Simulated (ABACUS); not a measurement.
Pt: geometry relaxation (part 1 of 3)

System: Pt (Fm-3m, 1 atom in the cell).
Method: Kohn-Sham DFT of a periodic cell, BLYP, SG15 ONCV 1.2 PBE, no spin polarisation (ABACUS 3.10.1).

The structure derives from an entry of the Crystallography Open Database.

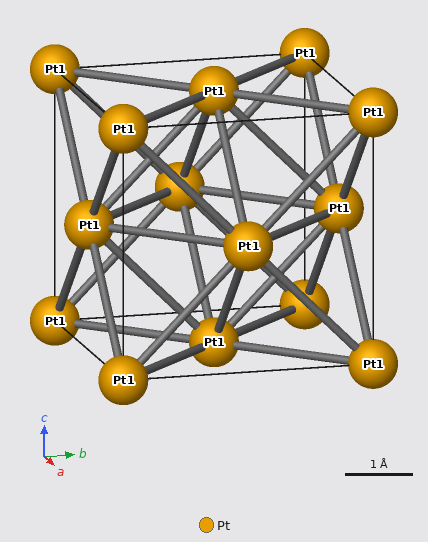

Figure 1. The input geometry (ball-and-stick view of the cell 4 times as large as that of the calculation, set on its symmetry axes, seen slightly off an axis; atoms are numbered from 1 in the order of the input).

## Key numbers

- outcome: converged
- space group (tolerance 0.01 Å): Fm-3m (225)
- electrons treated: 18
- free energy: −3297.0507 eV
- Fermi energy: 20.629 eV
- pressure: −0.02 GPa
- final volume: 16.79 Å³
- largest force (length of the vector) at the end: under 0.001 eV/Å
- final cell: a = 2.874 Å, b = 2.874 Å, c = 2.874 Å, α = 60.00°, β = 60.00°, γ = 60.00°
- hardware: 4 threads of Intel Xeon (Granite Rapids), 12 GiB of memory available, shared host

## Notes

Points of doubt noted for this run: home made orbitals. Spin–orbit coupling is left out, which matters for Pt.

## The input
```
INPUT_PARAMETERS
suffix              Pt
calculation         cell-relax
basis_type          lcao
pseudo_dir          ./
orbital_dir         ./
symmetry            1
dft_functional      GGA_X_B88+GGA_C_LYP
ecutwfc             100
pseudo_rcut         7
nspin               1
nbands              13
ks_solver           genelpa
smearing_method     fd
smearing_sigma      0.00367493
scf_thr             1e-07
scf_nmax            100
mixing_type         broyden
mixing_beta         0.7
cal_force           1
cal_stress          1
out_mul             1
relax_nmax          60
force_thr_ev        0.02
relax_method        cg
out_stru            1
stress_thr          1
```

## File STRU
```
ATOMIC_SPECIES
Pt 195.0840 Pt_ONCV_PBE-1.2.upf

NUMERICAL_ORBITAL
Pt_confined-atom_7au_3s2p2d1f.orb

LATTICE_CONSTANT
1.8897261246

LATTICE_VECTORS
0.0000000000 1.9609000000 1.9609000000
1.9609000000 0.0000000000 1.9609000000
1.9609000000 1.9609000000 0.0000000000

ATOMIC_POSITIONS
Cartesian

Pt
0.0
1
0.0000000000 0.0000000000 0.0000000000 1 1 1
```

## File KPT
```
K_POINTS
0
Gamma
11 11 11 0 0 0
```

Command:
```bash
OMP_NUM_THREADS=1 mpirun -np 4 abacus > log
```

## The program's output
```
ABACUS v3.10.1

               Atomic-orbital Based Ab-initio Computation at UStc

 ------------------------------------------------------------------------------------

 READING GENERAL INFORMATION
                           global_out_dir = OUT.Pt/
                           global_in_card = INPUT
                               pseudo_dir = ./
                              orbital_dir = ./
                                    DSIZE = 4
                                    GSIZE = 1

 READING UNITCELL INFORMATION
                                    ntype = 1
                  lattice constant (Bohr) = 1.88973
              lattice constant (Angstrom) = 1

 READING ATOM TYPE 1
                               atom label = Pt
                      L=0, number of zeta = 3
                      L=1, number of zeta = 2
                      L=2, number of zeta = 2
                      L=3, number of zeta = 1
             number of atom for this type = 1

                        TOTAL ATOM NUMBER = 1
CARTESIAN COORDINATES ( UNIT =       1.889726124600 Bohr ).
    atom                   x                   y                   z     mag                  vx                  vy                  vz
tauc_Pt1            0.0000000000        0.0000000000        0.0000000000  0.0000        0.0000000000        0.0000000000        0.0000000000

                          Volume (Bohr^3) = 101.764
                             Volume (A^3) = 15.0798

 Lattice vectors: (Cartesian coordinate: in unit of a_0)
                   +0             +1.9609             +1.9609
              +1.9609                  +0             +1.9609
              +1.9609             +1.9609                  +0
 Reciprocal vectors: (Cartesian coordinate: in unit of 2 pi/a_0)
            -0.254985           +0.254985           +0.254985
            +0.254985           -0.254985           +0.254985
            +0.254985           +0.254985           -0.254985
 The esolver type has been set to : ksdft_lcao

                PAO radial cut off (Bohr) = 7

 Read in pseudopotential file is Pt_ONCV_PBE-1.2.upf
                     pseudopotential type = NC
          exchange-correlation functional = PBE
                 nonlocal core correction = 0
                        valence electrons = 18
                                     lmax = 3
                           number of zeta = 0
                     number of projectors = 8
                           L of projector = 0
                           L of projector = 0
                           L of projector = 1
                           L of projector = 1
                           L of projector = 2
                           L of projector = 2
                           L of projector = 3
                           L of projector = 3
 XC functional updated to : GGA_X_B88+GGA_C_LYP
          exchange-correlation functional = GGA_X_B88+GGA_C_LYP
     initial pseudo atomic orbital number = 0

 SETUP THE ELECTRONS NUMBER
            electron number of element Pt = 18
      total electron number of element Pt = 18
            AUTOSET number of electrons:  = 18
                           occupied bands = 9
                                   NLOCAL = 26
                                   NBANDS = 13
                                   NBANDS = 13
                                   NLOCAL = 26

%%%%%%%%%%%%%%%%%%%%%%%%%%%%%%%%%%%%%%%%%%%%%%%%%%%%%%%%%%%%%%%%%%%%%%%%%%%%%%%%%%%%%%%%%%%%%%%%%%%%%%%%%%
 Warning: the number of valence electrons in pseudopotential > 10 for Pt: [Xe] 4f14 5d9 6s1
 Pseudopotentials with additional electrons can yield (more) accurate outcomes, but may be less efficient.
 If you're confident that your chosen pseudopotential is appropriate, you can safely ignore this warning.
%%%%%%%%%%%%%%%%%%%%%%%%%%%%%%%%%%%%%%%%%%%%%%%%%%%%%%%%%%%%%%%%%%%%%%%%%%%%%%%%%%%%%%%%%%%%%%%%%%%%%%%%%%

 SETUP THE PLANE WAVE BASIS
 energy cutoff for charge/potential (unit:Ry) = 400
            fft grid for charge/potential = [ 36, 36, 36 ]
                        fft grid division = [ 3, 3, 3 ]
        big fft grid for charge/potential = [ 12, 12, 12 ]
                                     nbxx = 432
                                     nrxx = 11664

 SETUP PLANE WAVES FOR CHARGE/POTENTIAL
                    number of plane waves = 13803
                         number of sticks = 757

 PARALLEL PW FOR CHARGE/POTENTIAL
     PROC   COLUMNS(POT)             PW
        1            189           3450
        2            189           3452
        3            190           3451
        4            189           3450
 --------------- sum -------------------
        4            757          13803
                            number of |g| = 187
                                  max |g| = 36.1496
                                  min |g| = 0

----------- Double Check Mixing Parameters Begin ------------
mixing_type: broyden
mixing_beta: 0.7
mixing_gg0: 1
mixing_gg0_min: 0.1
mixing_ndim: 8
----------- Double Check Mixing Parameters End ------------

 LATTICE VECTORS: (CARTESIAN COORDINATE: IN UNIT OF A0)
                   +0             +1.9609             +1.9609
              +1.9609                  +0             +1.9609
              +1.9609             +1.9609                  +0
                       right hand lattice = 1
                                   NORM_A = 2.77313
                                   NORM_B = 2.77313
                                   NORM_C = 2.77313
                           ALPHA (DEGREE) = 60
                           BETA  (DEGREE) = 60
                           GAMMA (DEGREE) = 60

 The lattice vectors have been changed (STRU_SIMPLE.cif)

(for optimal symmetric configuration:)
                             BRAVAIS TYPE = 3
                     BRAVAIS LATTICE NAME = 03. Cubic F (face-centered)
                                    ibrav = 3
                                    IBRAV = 3
                                  BRAVAIS = FACE CENTERED CUBIC
                       LATTICE CONSTANT A = 3.9218
Original cell was already a primitive cell.
                        ROTATION MATRICES = 48
              PURE POINT GROUP OPERATIONS = 48
                   SPACE GROUP OPERATIONS = 48
                              POINT GROUP = O_h
               POINT GROUP IN SPACE GROUP = O_h

 SETUP K-POINTS
                                    nspin = 1
                   Input type of k points = Monkhorst-Pack(Gamma)
                                   nkstot = 1331
                       right hand lattice = 1
(for reciprocal lattice: )
                             BRAVAIS TYPE = 2
                     BRAVAIS LATTICE NAME = 02. Cubic I (body-centered)
                                    ibrav = 2
                       right hand lattice = 1
(for k-lattice: )
                             BRAVAIS TYPE = 2
                     BRAVAIS LATTICE NAME = 02. Cubic I (body-centered)
                                    ibrav = 2
                       right hand lattice = 1
                        ROTATION MATRICES = 48
                               nkstot_ibz = 56
K-POINTS REDUCTION ACCORDING TO SYMMETRY
     IBZ    DIRECT_X    DIRECT_Y    DIRECT_Z  WEIGHT  ibz2bz
       1  0.00000000  0.00000000  0.00000000  0.0008       0
       2  0.09090909  0.09090909  0.09090909  0.0060       1
       3  0.18181818  0.18181818  0.18181818  0.0060       2
       4  0.27272727  0.27272727  0.27272727  0.0060       3
       5  0.36363636  0.36363636  0.36363636  0.0060       4
       6  0.45454545  0.45454545  0.45454545  0.0060       5
       7  0.09090909  0.09090909  0.00000000  0.0045      12
       8  0.18181818  0.18181818  0.09090909  0.0180      13
       9  0.27272727  0.27272727  0.18181818  0.0180      14
      10  0.36363636  0.36363636  0.27272727  0.0180      15
      11  0.45454545  0.45454545  0.36363636  0.0180      16
      12 -0.45454545  0.45454545  0.45454545  0.0180      17
      13  0.45454545  0.36363636  0.36363636  0.0180      18
      14  0.36363636  0.27272727  0.27272727  0.0180      19
      15  0.27272727  0.18181818  0.18181818  0.0180      20
      16  0.18181818  0.09090909  0.09090909  0.0090      21
      17  0.18181818  0.18181818  0.00000000  0.0045      24
      18  0.27272727  0.27272727  0.09090909  0.0180      25
      19  0.36363636  0.36363636  0.18181818  0.0180      26
      20  0.45454545  0.45454545  0.27272727  0.0180      27
      21 -0.36363636  0.45454545  0.45454545  0.0180      28
      22 -0.45454545  0.36363636  0.36363636  0.0180      29
      23  0.45454545  0.27272727  0.27272727  0.0180      30
      24  0.36363636  0.18181818  0.18181818  0.0090      31
      25  0.27272727  0.27272727  0.00000000  0.0045      36
      26  0.36363636  0.36363636  0.09090909  0.0180      37
      27  0.45454545  0.45454545  0.18181818  0.0180      38
      28 -0.27272727  0.45454545  0.45454545  0.0180      39
      29 -0.36363636  0.36363636  0.36363636  0.0180      40
      30 -0.45454545  0.27272727  0.27272727  0.0090      41
[... 26 further k points ...]

                               nkstot now = 56
[... K-POINTS DIRECT COORDINATES: 56 rows ...]

           k-point number in this process = 56
       minimum distributed K point number = 56
[... stars of the k points ...]

[... K-POINTS CARTESIAN COORDINATES: 56 rows ...]

[... K-POINTS DIRECT COORDINATES: 56 rows ...]

 SETUP PLANE WAVES FOR WAVE FUNCTIONS
     energy cutoff for wavefunc (unit:Ry) = 100
              fft grid for wave functions = [ 36, 36, 36 ]
                    number of plane waves = 2445
                         number of sticks = 241

 PARALLEL PW FOR WAVE FUNCTIONS
     PROC   COLUMNS(POT)             PW
        1             60            611
        2             61            613
        3             60            611
        4             60            610
 --------------- sum -------------------
        4            241           2445

 SET NONLOCAL PSEUDOPOTENTIAL PROJECTORS
 max number of nonlocal projetors among all species is 8

 -------------------------------------------
 STEP OF RELAXATION : 1
 -------------------------------------------

 SETUP SEARCHING RADIUS FOR PROGRAM TO SEARCH ADJACENT ATOMS
                  longest orb rcut (Bohr) = 7
   longest nonlocal projector rcut (Bohr) = 3.08
                     search radius (Bohr) = 20.2
              searching radius is (Bohr)) = 20.2
         searching radius unit is (Bohr)) = 1.89
                         PeriodicBoundary = 1
                        Radius(unit:lat0) = 10.7
                                   glayer = [ 6, 6, 6 ]
                             glayer_minus = [ 5, 5, 5 ]

Find the coordinate range of the input atom(unit:lat0).
                                  min_tau = [ -19.6, -19.6, -19.6 ]
                                  max_tau = [ 19.6, 19.6, 19.6 ]
                                BoxNumber = [ 11, 11, 11 ]

 SETUP EXTENDED REAL SPACE GRID FOR GRID INTEGRATION
                          real space grid = [ 36, 36, 36 ]
                 big cell numbers in grid = [ 12, 12, 12 ]
             meshcell numbers in big cell = [ 3, 3, 3 ]
                        extended fft grid = [ 20, 20, 20 ]
                dimension of extened grid = [ 53, 53, 53 ]
                            UnitCellTotal = 125
              Atom number in sub-FFT-grid = 1
    Local orbitals number in sub-FFT-grid = 26
                                ParaV.nnr = 42081
                                 init_chg = atomic

 LCAO ALGORITHM --------------- ION=   1  ELEC=   1--------------------------------

 Density error is 0.0142285622074
----------------------------------------------------------
     Energy           Rydberg                 eV
----------------------------------------------------------
 E_KohnSham     -242.3189029084      -3296.9178126626
 E_Harris       -242.3711435938      -3297.6285836520
 E_Fermi        1.7499270636         23.8089791496
----------------------------------------------------------

 LCAO ALGORITHM --------------- ION=   1  ELEC=   2--------------------------------

 Density error is 0.00461235654121
----------------------------------------------------------
     Energy           Rydberg                 eV
----------------------------------------------------------
 E_KohnSham     -242.3189547543      -3296.9185180622
 E_Harris       -242.3293222267      -3297.0595747613
 E_Fermi        1.7493731269         23.8014424539
----------------------------------------------------------

 LCAO ALGORITHM --------------- ION=   1  ELEC=   3--------------------------------

 Density error is 0.000183120589243
----------------------------------------------------------
     Energy           Rydberg                 eV
----------------------------------------------------------
 E_KohnSham     -242.3189566939      -3296.9185444520
 E_Harris       -242.3226135833      -3296.9682989846
 E_Fermi        1.7493888835         23.8016568338
```
